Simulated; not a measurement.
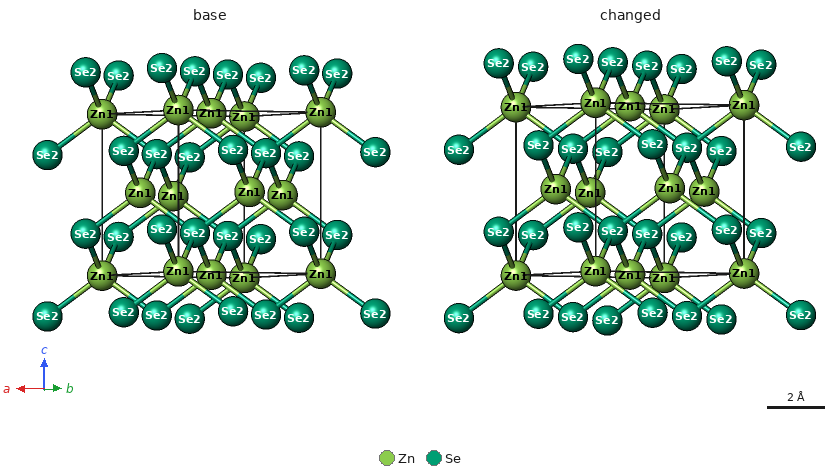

Left: a symmetric starting cell of ZnSe. Right: the same structure after one change, at the same scale. Style: ball-and-stick. Shown: the conventional cell (4 times the calculation's cell), from a free direction. Lengths and directions refer to the drawn axes.

These are results of DFT PBE, scalar-relativistic, plane waves, PAW, not measurements. (plane-wave cutoff 420 eV; k-point mesh 8 × 8 × 8; occupations gaussian; smearing width 0.02 eV; no spin polarisation)

Q: What was changed?

A: All lengths are scaled by +4.4 % (volume +13.6 %), the atoms keeping their fractional coordinates. No relaxation follows. The starting cell wasn't computed here and needn't be at equilibrium, so the pressure needn't be due to the change alone.

Q: How do the computed properties respond?

A: Some distances before and after: Se–Zn 2.454 → 2.561 Å. The space group stays F-43m (No. 216). The pressure is −4.3 GPa (not all of it need come from the change, since the unchanged cell can be under pressure at this level too). All forces vanish by symmetry.

The PBE single point behind this (2 atoms in its input) took 1.9 s of wall time on one thread (processor not recorded). Launch command: `dft run input.yaml --threads 1 --pin off --max-ram 1331MiB --backend cpu --events-out ev --progress --plain --runs-dir out`. The program was a development build.
